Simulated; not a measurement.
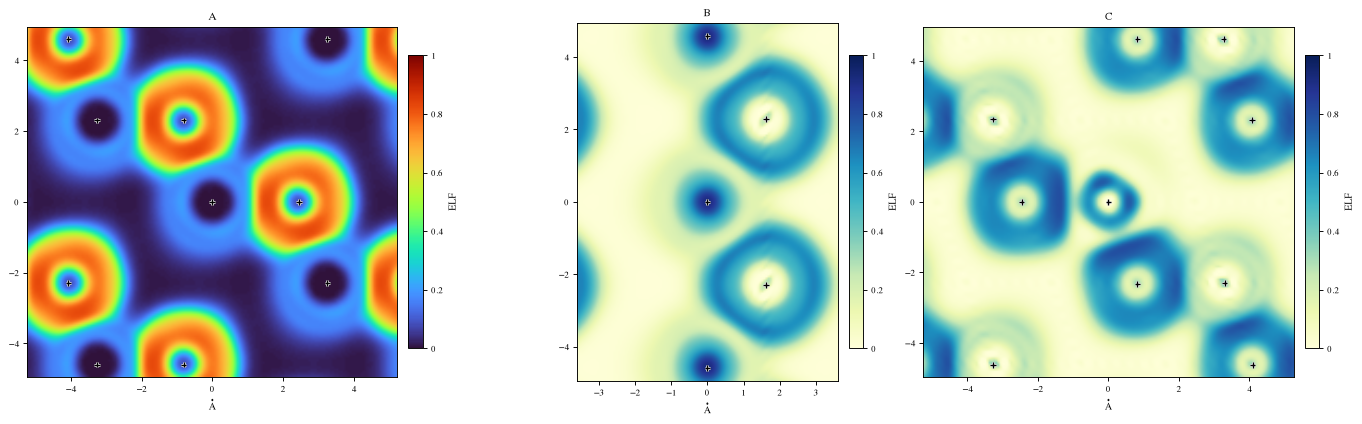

The ELF of 3 systems, each on a plane through atoms (crosses mark nuclei in the plane).

These are results of DFT PBEsol, scalar-relativistic, plane waves, PAW, not measurements.

System 1: CdTe, the (110) plane of the conventional cell. Space group F-43m; a cell that goes back to a database of computed crystals (as listed there, or changed since), not necessarily the ambient phase.

```xyz
8
Lattice="6.4911 0.0000 0.0000 0.0000 0.0000 -6.4911 0.0000 6.4911 0.0000" Properties=species:S:1:pos:R:3 pbc="T T T"
Cd    3.2455    0.0000   -3.2455
Cd    0.0000    3.2455   -3.2455
Cd    0.0000    0.0000    0.0000
Cd    3.2455    3.2455    0.0000
Te    1.6228    1.6228   -4.8683
Te    4.8683    4.8683   -4.8683
Te    4.8683    1.6228   -1.6228
Te    1.6228    4.8683   -1.6228
```

System 2: ZnSe, the (010) plane of the calculation cell. Space group F-43m; a cell that goes back to a database of computed crystals (as listed there, or changed since), not necessarily the ambient phase.

```
CELL_PARAMETERS angstrom
5.63325 -5.63325 5.63325
-5.63325 5.63325 5.63325
-5.63325 -5.63325 -5.63325
ATOMIC_POSITIONS crystal
Zn 0.25000 0.75000 0.00000
Zn 0.50000 0.75000 0.75000
Zn 0.75000 0.75000 0.50000
Zn 0.00000 0.00000 0.00000
Zn 0.25000 0.00000 0.75000
Zn 0.00000 0.75000 0.25000
Zn 0.75000 0.25000 0.00000
Zn 0.50000 0.00000 0.50000
Zn 0.75000 0.00000 0.25000
Zn 0.00000 0.25000 0.75000
Zn 0.50000 0.50000 0.00000
Zn 0.25000 0.25000 0.50000
Zn 0.75000 0.50000 0.75000
Zn 0.50000 0.25000 0.25000
Zn 0.00000 0.50000 0.50000
Zn 0.25000 0.50000 0.25000
Se 0.25000 0.00000 0.00000
Se 0.50000 0.00000 0.75000
Se 0.75000 0.00000 0.50000
Se 0.00000 0.25000 0.00000
Se 0.25000 0.25000 0.75000
Se 0.00000 0.00000 0.25000
Se 0.75000 0.50000 0.00000
Se 0.50000 0.25000 0.50000
Se 0.75000 0.25000 0.25000
Se 0.00000 0.50000 0.75000
Se 0.50000 0.75000 0.00000
Se 0.25000 0.50000 0.50000
Se 0.75000 0.75000 0.75000
Se 0.50000 0.50000 0.25000
Se 0.00000 0.75000 0.50000
Se 0.25000 0.75000 0.25000
```

System 3: TiGa15As16 (cell charge +1, with a compensating background) (cell with a defect), the (001) plane of the calculation cell. Computed without spin polarisation.

```xyz
32
Lattice="5.6579 5.6579 -5.6579 -5.6579 -5.6579 -5.6579 -5.6579 5.6579 5.6579" Properties=species:S:1:pos:R:3 pbc="T T T"
Ti   -2.8289    0.0000   -2.8289
Ga    0.0172    2.8461   -2.8447
Ga    2.8289    5.6579   -2.8289
Ga   -2.8289    5.6579   -2.8289
Ga   -0.0172    5.6736   -5.6407
Ga   -2.8447    2.8461    0.0172
Ga   -0.0172    5.6421   -0.0172
Ga   -2.8132    2.8461   -5.6751
Ga   -0.0172    2.8117   -8.5025
Ga   -5.6407    5.6736   -0.0172
Ga   -2.8132    8.4696    0.0172
Ga    0.0172    8.4696   -2.8132
Ga   -2.8289    5.6579    2.8289
Ga   -5.6751    2.8461   -2.8132
Ga   -5.6407    5.6421   -5.6407
Ga   -8.5025    2.8117   -0.0172
As   -7.0641    4.2352    1.4063
As   -4.2423    7.0684    1.4184
As    4.2395    4.2473   -4.2423
As   -1.4184    4.2445   -4.2395
As    1.4063    4.2352   -7.0641
As   -1.4063    1.4227   -1.4063
As   -4.2395   -1.4106   -7.0734
As   -1.4184    1.4106   -7.0734
As   -4.2395    7.0712   -4.2395
As   -4.2395    4.2445   -1.4184
As   -1.4184    7.0712   -1.4184
As    1.4184    7.0684   -4.2423
As   -7.0734   -1.4106   -4.2395
As   -4.2516    1.4227   -4.2516
As   -4.2423    4.2473    4.2395
As   -7.0734    1.4106   -1.4184
```

### Match each panel to its system.

Panel A is system 2, ZnSe: the plane holds Zn and Se. Zn–Se (2.44 Å): the ELF is about 0.60 at the midpoint. Panel B is system 1, CdTe: the plane holds Cd and Te. Cd–Te (2.81 Å): the ELF is about 0.50 at the midpoint. Panel C is system 3, TiGa15As16: the plane holds Ti, Ga and As. Ga–As (2.44 Å): the ELF peaks at about 0.80 between the atoms, as expected for a shared electron pair.

Wall time of the runs: PBEsol cell relaxation (2 atoms), 3.1 s on 8 threads of Arm Neoverse V2; PBEsol single point (32 atoms), 16 s on 8 threads of Arm Neoverse V1; PBEsol relaxation (32 atoms), 41 s on 8 threads of Arm Neoverse V1. Launch command: `dft run input.yaml --threads 8 --pin off --max-ram 16384MiB --backend cpu --events-out ev --progress --plain --runs-dir out`. This isn't a like-for-like benchmark. The hosts were shared, and the program was a development build.
